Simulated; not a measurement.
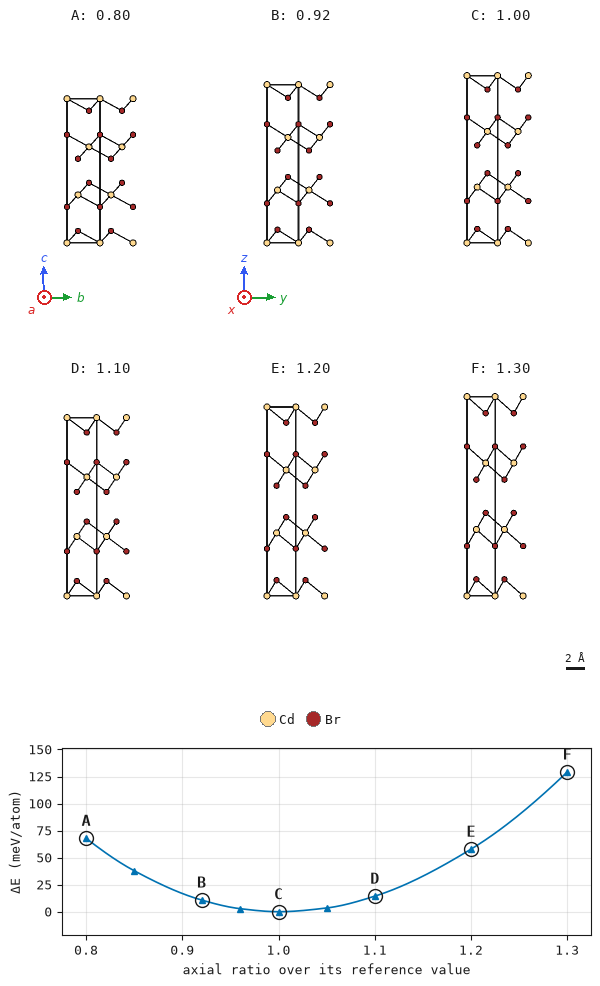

Energy scan for crystalline CdBr2 (R-3m), in which the ratio of the cell's length along z to its lengths across, counted as 1 for the reference, is changed at fixed volume (a c/a path), with the atoms kept at their fractional coordinates. x, y and z are the Cartesian axes of the input. The lettered frames are marked on the plot. A ball-and-stick model of the conventional cell (3 times the calculation's cell), repeated 2 × 2 × 1 with one cell outlined, seen along the a axis. Lengths and directions refer to the drawn axes.

Level of theory: DFT PBEsol, scalar-relativistic, plane waves, PAW. Set-up: plane-wave cutoff 420 eV; k-point mesh 6 × 6 × 6; occupations gaussian; smearing width 0.05 eV; no spin polarisation. Energies (free energies at the smearing named) are counted from the cell as listed in its source, which wasn't relaxed.

**Describe the profile.**

Of the computed points the lowest is at the relative ratio 1.00, 0.0 meV/atom. The unrelaxed reference is under a pressure of 0.6 GPa. The distortion keeps the space group R-3m. At the relative ratio 1.30 the cell of the drawing goes a 3.950 → 3.619 Å, b 3.950 → 3.619 Å, c 18.670 → 22.239 Å.

The computed points:

| axial ratio over its reference value | ΔE (meV/atom) |
| --- | --- |
| 0.80 | 67.9 |
| 0.85 | 37.9 |
| 0.92 | 10.8 |
| 0.96 | 2.8 |
| 1.00 | 0.0 |
| 1.05 | 3.5 |
| 1.10 | 14.4 |
| 1.20 | 57.8 |
| 1.30 | 129.2 |

Run times: 8 of the runs behind this (PBEsol single point; inputs of 3 atoms) took 3.2 to 5 s of wall time each (median 3.3 s), on one thread of Arm Neoverse V1. Launch command: `dft run input.yaml --threads 1 --pin off --max-ram 2560MiB --backend cpu --events-out ev --progress --plain --runs-dir out`. The hosts were shared with other jobs. The program was a development build.
